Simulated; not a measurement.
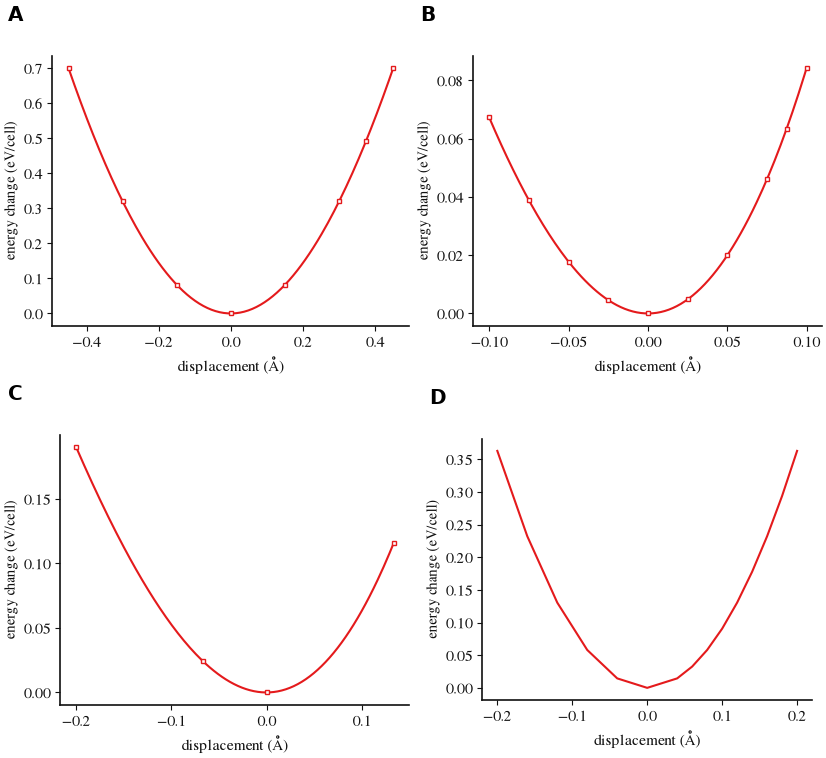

Each panel shows the energy change against displacement for one of these solids: AlGaN₂, P3m1 (No. 156), 10.9 Å³/atom, direction [0.0, 1.0, 0.0], moved atom 3; Ge, P6_3/mmc (No. 194), 22.8 Å³/atom, direction [0.0, -0.94181, 0.33613], moved atom 5; Hf₃N₄, R-3m (No. 166), 12.1 Å³/atom, direction [0.0, 0.0, 1.0], moved atom 3; TiAl, Pm-3m (No. 221), 15.9 Å³/atom, direction [0.0, 0.0, 1.0], moved atom 5.

Computed with an electronic-structure code: one atom of a crystal moved along a line, all else fixed, by plane-wave density functional theory with PAW datasets, free energies less that of the undisturbed cell, pressure positive in compression; scalar-relativistic. Level: r2SCAN, no spin polarisation.

Which panel belongs to which solid?

Answer. A is TiAl (energy change from 0.0000 eV/cell to 0.6998 eV/cell); B is AlGaN₂ (energy change from 0.0000 eV/cell to 0.0842 eV/cell); C is Ge (energy change from 0.0000 eV/cell to 0.1901 eV/cell); D is Hf₃N₄ (energy change from 0.0000 eV/cell to 0.3628 eV/cell).

For AlGaN₂, limits of the calculation: reference crystal is not relaxed.

For Hf₃N₄, limits of the calculation: reference crystal is not relaxed.

Timing: 29 of the runs behind this (r2SCAN single point; inputs of 4 to 8 atoms) took 17 s to 4.2 min of wall time each (median 56 s), on 1 to 2 threads of various Arm Neoverse and Intel Xeon processors. The hosts were shared, and the program was a development build.
